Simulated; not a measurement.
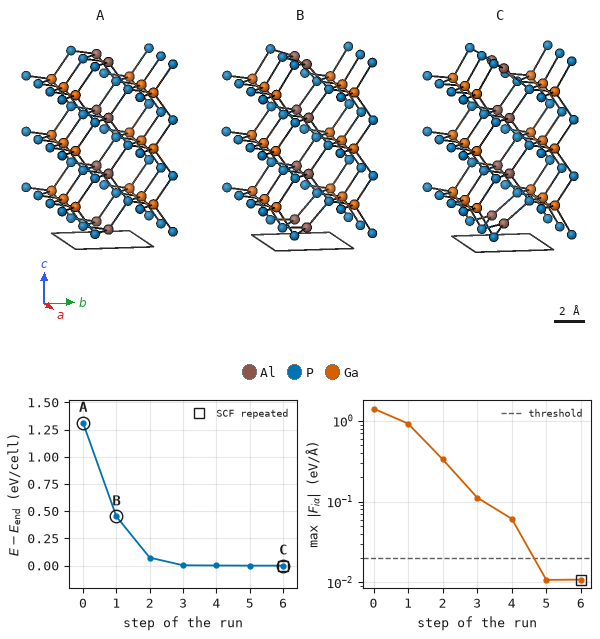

Frames of a relaxation of a slab of composition Al4Ga3P7 (cut from the P-4m2 phase), marked on the history of the run. Style: ball-and-stick. Shown: the 2 × 1 repeat of the cell, outlined in the plane, without the vacuum, slightly off an axis.

Case: (1 0 0) slab, atoms relaxed. The slab is the (1 0 0) face of AlGaP2.

Method: DFT PBEsol, scalar-relativistic, plane waves, PAW.

Input
```yaml
crystal:
  lattice:
    - [3.8590823657, 0.0, 0.0]
    - [0.0, 5.4523479547, 0.0]
    - [0.0, 0.0, 26.5772470971]
  atoms:
    - { symbol: Al, position: [0.5, 0.5, 0.2821962701] }
    - { symbol: P, position: [0.0, 0.2496783482, 0.2821962701] }
    - { symbol: Ga, position: [0.0, 0.0, 0.3547975134] }
    - { symbol: P, position: [0.5, 0.7503216518, 0.3547975134] }
    - { symbol: Al, position: [0.5, 0.5, 0.4273987567] }
    - { symbol: P, position: [0.0, 0.2496783482, 0.4273987567] }
    - { symbol: Ga, position: [0.0, 0.0, 0.5] }
    - { symbol: P, position: [0.5, 0.7503216518, 0.5] }
    - { symbol: Al, position: [0.5, 0.5, 0.5726012433] }
    - { symbol: P, position: [0.0, 0.2496783482, 0.5726012433] }
    - { symbol: Ga, position: [0.0, 0.0, 0.6452024866] }
    - { symbol: P, position: [0.5, 0.7503216518, 0.6452024866] }
    - { symbol: Al, position: [0.5, 0.5, 0.7178037299] }
    - { symbol: P, position: [0.0, 0.2496783482, 0.7178037299] }
basis:
  ecutwfc: 420
kpoints:
  mp_grid: { grid: [7, 5, 1] }
hamiltonian:
  xc: pbesol
scf:
  occupations: { method: gaussian, width: 0.05 }
output:
  forces: true
  eigenvalues: true
  write_density: true
  write_potential: true
  elf: true
  volumetric_format: npy
relax:
  adjacent_minimum: "off"
  f_tol: 0.02
  max_steps: 60
efield:
  axis: 3
  dipole_correction: true
  ramp_width: 0.04
```

Run as
```bash
dft run input.yaml --threads 1 --pin off --max-ram 2560MiB --backend cpu --events-out ev --progress --plain --runs-dir out
```

**Describe the path.**

Over 5 accepted moves (6 points after the start) the energy falls by 1.313 eV per cell of the calculation. Largest force component: 1.4 eV/Å at the start, 0.011 eV/Å at the end. 1 step only repeated the SCF at the same geometry. The largest moves relative to the layer's centre, 0.54 Å, are those of Al1 and Al13. Al1 goes at 37° to the normal (+c side). Largest moves by element: Al 0.54 Å, P 0.22 Å, Ga 0.12 Å. The cell stays as it was. Near-neighbour distances that change, for instance: Al13–P14 2.363 → 2.320 Å, Al1–P4 2.363 → 2.332 Å, Ga3–P6 2.361 → 2.391 Å, Al9–P12 2.363 → 2.378 Å. Bond angles that change, for instance: Al1–P2–Ga3 109.4° → 90.3°, Al1–P4–Al5 109.5° → 94.7°, P2–Al1–P4 109.5° → 123.1°. Cost: 6.2 min on 1 thread of Intel(R) Xeon(R) Processor @ 2.70GHz, on a shared host, peak memory 0.8 GiB. From step 0 to 1: Al atoms move most (0.19 Å), energy −0.861 eV per cell of the calculation. From step 1 to 6: Al atoms move most (0.35 Å), energy −0.452 eV per cell of the calculation.

```json
{"step": "0", "E − E(0), meV/atom": "0.00", "largest force component, eV/Å": "1.4192", "note": ""}
{"step": "1", "E − E(0), meV/atom": "-61.47", "largest force component, eV/Å": "0.9245", "note": ""}
{"step": "2", "E − E(0), meV/atom": "-88.51", "largest force component, eV/Å": "0.3344", "note": ""}
{"step": "3", "E − E(0), meV/atom": "-93.52", "largest force component, eV/Å": "0.1121", "note": ""}
{"step": "4", "E − E(0), meV/atom": "-93.66", "largest force component, eV/Å": "0.0613", "note": ""}
{"step": "5", "E − E(0), meV/atom": "-93.75", "largest force component, eV/Å": "0.0107", "note": ""}
{"step": "6", "E − E(0), meV/atom": "-93.75", "largest force component, eV/Å": "0.0108", "note": "same geometry, SCF repeated"}
```
